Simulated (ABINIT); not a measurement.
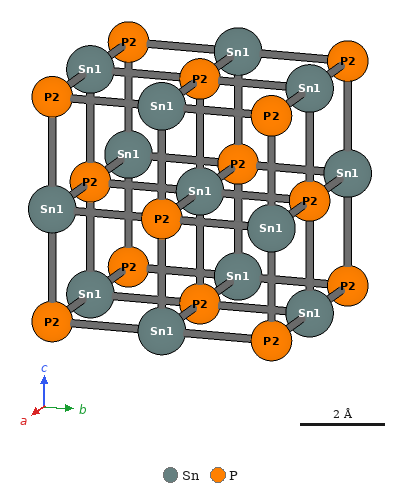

Fig. 1: The structure as given in the input (ball-and-stick view of the cell 4 times as large as that of the calculation, set on its symmetry axes, seen slightly off an axis; atoms are numbered from 1 in the order of the input).

SnP: geometry relaxation (part 1 of 2)

SnP (Fm-3m, 2 atoms in the cell), computed with Kohn-Sham DFT of a periodic cell, PBE with D3, SPMS NC PBE v1.0, no spin polarisation (ABINIT 10.8.3).

The structure derives from a Materials Project entry.

Input file
```
# Pseudopotentials
pp_dirpath "./"
pseudos "50_Sn_14_2.5_3.0_pbe_n_v1.0.psp8, 15_P_5_1.8_1.9_pbe_n_v1.0.psp8"

# Structure
acell 7.4277105585 7.4277105585 7.4277105585
rprim
     0.0000000000     0.7071067812     0.7071067812
     0.7071067812     0.0000000000     0.7071067812
     0.7071067812     0.7071067812     0.0000000000
ntypat 2
znucl 50 15
natom 2
typat 1 2
chkprim 0
chksymtnons 0
tolsym 1.0e-6
xred
            1/2            1/2            1/2
            0.0            0.0            0.0

# Plane-wave basis
ecut 22.0
ecutsm 0.5

# k points
kptopt 1
ngkpt 6 6 6
nshiftk 1
shiftk 0.0 0.0 0.0

# Exchange and correlation
ixc 11
vdw_xc 6

# Bands and occupations
nband 14
occopt 3
tsmear 0.00183747

# SCF cycle
nstep 80
tolvrs 1.0e-12

# Output
iomode 3
prteig 0
prtebands 0
prtwf 0
prtden 0

# Relaxation
ionmov 2
optcell 2
ntime 50
tolmxf 2.0e-5
dilatmx 1.08
```

Run on 1 thread of Arm Neoverse V2, 24 GiB of memory available, shared host.

Launch command:
```bash
abinit run.abi > log 2>&1
```

The program's output
```
.Version 10.8.3 of ABINIT
 Symmetries : space group Fm -3 m (#225); Bravais cF (face-center cubic)
================================================================================
 Values of the parameters that define the memory need of the present run
     intxc =       0    ionmov =       2      iscf =       7    lmnmax =       6
     lnmax =       6     mgfft =      36  mpssoang =       3    mqgrid =    3001
     natom =       2  nloc_mem =       1    nspden =       1   nspinor =       1
    nsppol =       1      nsym =      48    n1xccc =    2501    ntypat =       2
    occopt =       3   xclevel =       2
       mpw =        1820          nfft =       46656          nkpt =          16
================================================================================
================================================================================

--------------------------------------------------------------------------------
------------- Echo of variables that govern the present computation ------------
--------------------------------------------------------------------------------
 -outvars: echo values of preprocessed input variables --------
            acell      7.4277105585E+00  7.4277105585E+00  7.4277105585E+00 Bohr
              amu      1.18710000E+02  3.09737620E+01
          chkprim           0
      chksymtnons           0
          dilatmx      1.08000000E+00
             ecut      2.20000000E+01 Hartree
           ecutsm      5.00000000E-01 Hartree
           ionmov           2
              ixc          11
         kptrlatt        6    0    0      0    6    0      0    0    6
          kptrlen      4.45662634E+01
            natom           2
            nband          14
            ngfft          36      36      36
             nkpt          16
            nstep          80
             nsym          48
            ntime          50
           ntypat           2
           occopt           3
          optcell           2
           prtden           0
        prtebands           0
           prteig           0
            prtwf           0
            rprim      0.0000000000E+00  7.0710678120E-01  7.0710678120E-01
                       7.0710678120E-01  0.0000000000E+00  7.0710678120E-01
                       7.0710678120E-01  7.0710678120E-01  0.0000000000E+00
          spgroup         225
           tolmxf      2.00000000E-05
           tolsym      1.00000000E-06
           tolvrs      1.00000000E-12
           tsmear      1.83747000E-03 Hartree
            typat      1  2
           vdw_xc           6
           xangst      2.7793363455E+00  2.7793363455E+00  2.7793363455E+00
                       0.0000000000E+00  0.0000000000E+00  0.0000000000E+00
            xcart      5.2521845047E+00  5.2521845047E+00  5.2521845047E+00
                       0.0000000000E+00  0.0000000000E+00  0.0000000000E+00
             xred      5.0000000000E-01  5.0000000000E-01  5.0000000000E-01
                       0.0000000000E+00  0.0000000000E+00  0.0000000000E+00
            znucl       50.00000   15.00000

================================================================================

 chkinp: Checking input parameters for consistency.

================================================================================
== DATASET  1 ==================================================================

--- !DatasetInfo
iteration_state: {dtset: 1, }
dimensions: {natom: 2, nkpt: 16, mband: 14, nsppol: 1, nspinor: 1, nspden: 1, mpw: 1820, }
cutoff_energies: {ecut:  22.0, pawecutdg:  -1.0, }
electrons: {nelect:   1.90000000E+01, charge:   0.00000000E+00, occopt:   3.00000000E+00, tsmear:   1.83747000E-03, }
meta: {optdriver: 0, ionmov: 2, optcell: 2, iscf: 7, paral_kgb: 0, }
...

 Exchange-correlation functional for the present dataset will be:
  GGA: Perdew-Burke-Ernzerhof functional - ixc=11
  J.P.Perdew, K.Burke, M.Ernzerhof, PRL 77, 3865 (1996)

 Real(R)+Recip(G) space primitive vectors, cartesian coordinates (Bohr,Bohr^-1):
 R(1)=  0.0000000  5.2521845  5.2521845  G(1)= -0.0951985  0.0951985  0.0951985
 R(2)=  5.2521845  0.0000000  5.2521845  G(2)=  0.0951985 -0.0951985  0.0951985
 R(3)=  5.2521845  5.2521845  0.0000000  G(3)=  0.0951985  0.0951985 -0.0951985
 Unit cell volume ucvol=  2.8976766E+02 bohr^3
 Angles (23,13,12)=  6.00000000E+01  6.00000000E+01  6.00000000E+01 degrees

 getcut: wavevector=  0.0000  0.0000  0.0000  ngfft=  36  36  36
         ecut(hartree)=     25.661   => boxcut(ratio)=   2.12543

--- Pseudopotential description ------------------------------------------------
- pspini: atom type   1  psp file is ./50_Sn_14_2.5_3.0_pbe_n_v1.0.psp8
  50.00000  14.00000    220731                znucl, zion, pspdat
    8   11    2    4       600   0.00000      pspcod,pspxc,lmax,lloc,mmax,r2well
    5.99000000000000    6.50000000000000    0.00000000000000   rchrg,fchrg,qchrg
     nproj     2     2     2
     extension_switch     1

- pspini: atom type   2  psp file is ./15_P_5_1.8_1.9_pbe_n_v1.0.psp8
  15.00000   5.00000    211017                znucl, zion, pspdat
    8   11    2    4       600   0.00000      pspcod,pspxc,lmax,lloc,mmax,r2well
    5.99000000000000    5.00000000000000    0.00000000000000   rchrg,fchrg,qchrg
     nproj     2     2     2
     extension_switch     1

   8.67400702E+02                                ecore*ucvol(ha*bohr**3)
--------------------------------------------------------------------------------

================================================================================

=== [ionmov= 2] Broyden-Fletcher-Goldfarb-Shanno method (forces)
================================================================================

--- Iteration: ( 1/50) Internal Cycle: (1/1)
--------------------------------------------------------------------------------

---SELF-CONSISTENT-FIELD CONVERGENCE--------------------------------------------

--- !BeginCycle
iteration_state: {dtset: 1, itime: 1, icycle: 1, }
solver: {iscf: 7, nstep: 80, nline: 4, wfoptalg: 0, }
tolerances: {tolvrs: 1.00E-12, }
...

     iter   Etot(hartree)      deltaE(h)  residm     vres2
 ETOT  1  -77.467855873079    -7.747E+01 3.309E-02 5.821E+01
 ETOT  2  -77.494496237464    -2.664E-02 1.369E-03 7.038E+00
 ETOT  3  -77.495753751906    -1.258E-03 8.678E-04 2.183E-02
 ETOT  4  -77.495755590337    -1.838E-06 2.403E-04 8.580E-04
 ETOT  5  -77.495755661309    -7.097E-08 7.674E-04 1.901E-05
 ETOT  6  -77.495755663674    -2.366E-09 5.574E-04 9.598E-08
 ETOT  7  -77.495755663694    -2.024E-11 4.226E-04 1.628E-09
 ETOT  8  -77.495755663697    -2.331E-12 8.192E-04 1.230E-11
 ETOT  9  -77.495755663698    -1.023E-12 4.178E-04 1.742E-13

 At SCF step    9       vres2   =  1.74E-13 < tolvrs=  1.00E-12 =>converged.

 Cartesian components of stress tensor (hartree/bohr^3)
  sigma(1 1)=  1.28680123E-05  sigma(3 2)=  0.00000000E+00
  sigma(2 2)=  1.28680123E-05  sigma(3 1)=  0.00000000E+00
  sigma(3 3)=  1.28680123E-05  sigma(2 1)=  0.00000000E+00

--- !ResultsGS
iteration_state: {dtset: 1, itime: 1, icycle: 1, }
comment   : Summary of ground state results
lattice_vectors:
- [  0.0000000,   5.2521845,   5.2521845, ]
- [  5.2521845,   0.0000000,   5.2521845, ]
- [  5.2521845,   5.2521845,   0.0000000, ]
lattice_lengths: [   7.42771,    7.42771,    7.42771, ]
lattice_angles: [ 60.000,  60.000,  60.000, ] # degrees, (23, 13, 12)
lattice_volume:   2.8976766E+02
convergence: {deltae: -1.023E-12, res2:  1.742E-13, residm:  4.178E-04, diffor: null, }
etotal    :  -7.74957557E+01
entropy   :   0.00000000E+00
fermie    :   2.44820464E-01
cartesian_stress_tensor: # hartree/bohr^3
- [  1.28680123E-05,   0.00000000E+00,   0.00000000E+00, ]
- [  0.00000000E+00,   1.28680123E-05,   0.00000000E+00, ]
- [  0.00000000E+00,   0.00000000E+00,   1.28680123E-05, ]
pressure_GPa:  -3.7859E-01
xred      :
- [  5.0000E-01,   5.0000E-01,   5.0000E-01, Sn]
- [  0.0000E+00,   0.0000E+00,   0.0000E+00,  P]
cartesian_forces: # hartree/bohr
- [ -0.00000000E+00,  -0.00000000E+00,  -0.00000000E+00, ]
- [ -0.00000000E+00,  -0.00000000E+00,  -0.00000000E+00, ]
force_length_stats: {min:   0.00000000E+00, max:   0.00000000E+00, mean:   0.00000000E+00, }
...

 Integrated electronic density in atomic spheres:
 ------------------------------------------------
 Atom  Sphere_radius  Integrated_density
    1        2.00000         10.47124794
    2        2.00000          2.71133923

---OUTPUT-----------------------------------------------------------------------

 Cartesian coordinates (xcart) [bohr]
  5.25218450470619E+00  5.25218450470619E+00  5.25218450470619E+00
  0.00000000000000E+00  0.00000000000000E+00  0.00000000000000E+00
 Reduced coordinates (xred)
  5.00000000000000E-01  5.00000000000000E-01  5.00000000000000E-01
  0.00000000000000E+00  0.00000000000000E+00  0.00000000000000E+00
 Cartesian forces (fcart) [Ha/bohr]; max,rms= 0.00000E+00 0.00000E+00 (free atoms)
 -0.00000000000000E+00 -0.00000000000000E+00 -0.00000000000000E+00
 -0.00000000000000E+00 -0.00000000000000E+00 -0.00000000000000E+00
 Gradient of E wrt nuclear positions in reduced coordinates (gred)
  0.00000000000000E+00  0.00000000000000E+00  0.00000000000000E+00
  0.00000000000000E+00  0.00000000000000E+00  0.00000000000000E+00
 Scale of Primitive Cell (acell) [bohr]
  7.42771055850000E+00  7.42771055850000E+00  7.42771055850000E+00
 Real space primitive translations (rprimd) [bohr]
  0.00000000000000E+00  5.25218450470619E+00  5.25218450470619E+00
  5.25218450470619E+00  0.00000000000000E+00  5.25218450470619E+00
  5.25218450470619E+00  5.25218450470619E+00  0.00000000000000E+00
 Unitary Cell Volume (ucvol) [Bohr^3]=  2.89767662806551E+02
 Angles (23,13,12)= [degrees]
  6.00000000000000E+01  6.00000000000000E+01  6.00000000000000E+01
 Lengths [Bohr]
  7.42771055864131E+00  7.42771055864131E+00  7.42771055864131E+00
 Stress tensor in cartesian coordinates (strten) [Ha/bohr^3]
  1.28680123104921E-05  0.00000000000000E+00  0.00000000000000E+00
  0.00000000000000E+00  1.28680123104817E-05  0.00000000000000E+00
  0.00000000000000E+00  0.00000000000000E+00  1.28680123104869E-05
 Total energy (etotal) [Ha]= -7.74957556636977E+01

--- Iteration: ( 2/50) Internal Cycle: (1/1)
--------------------------------------------------------------------------------

---SELF-CONSISTENT-FIELD CONVERGENCE--------------------------------------------

--- !BeginCycle
iteration_state: {dtset: 1, itime: 2, icycle: 1, }
solver: {iscf: 7, nstep: 80, nline: 4, wfoptalg: 0, }
tolerances: {tolvrs: 1.00E-12, }
...

     iter   Etot(hartree)      deltaE(h)  residm     vres2
 ETOT  1  -77.495748488690    -7.750E+01 2.844E-04 7.151E-02
 ETOT  2  -77.495758470900    -9.982E-06 1.201E-04 5.389E-03
 ETOT  3  -77.495759459330    -9.884E-07 1.377E-04 2.063E-04
 ETOT  4  -77.495759483127    -2.380E-08 4.629E-05 2.754E-06
 ETOT  5  -77.495759483342    -2.155E-10 5.327E-05 3.745E-08
 ETOT  6  -77.495759483346    -3.908E-12 1.695E-05 7.716E-10
 ETOT  7  -77.495759483346     2.984E-13 1.987E-05 1.180E-11
 ETOT  8  -77.495759483346     1.279E-13 6.146E-06 2.815E-14

 At SCF step    8       vres2   =  2.81E-14 < tolvrs=  1.00E-12 =>converged.

 Cartesian components of stress tensor (hartree/bohr^3)
  sigma(1 1)=  9.90266745E-06  sigma(3 2)=  0.00000000E+00
  sigma(2 2)=  9.90266745E-06  sigma(3 1)=  0.00000000E+00
  sigma(3 3)=  9.90266745E-06  sigma(2 1)=  0.00000000E+00
```

Run time: the PBE+D3 cell relaxation behind this (2 atoms in its input) took 27 s of wall time on one thread of Arm Neoverse V2. The machine was shared with other jobs, which can slow a run.
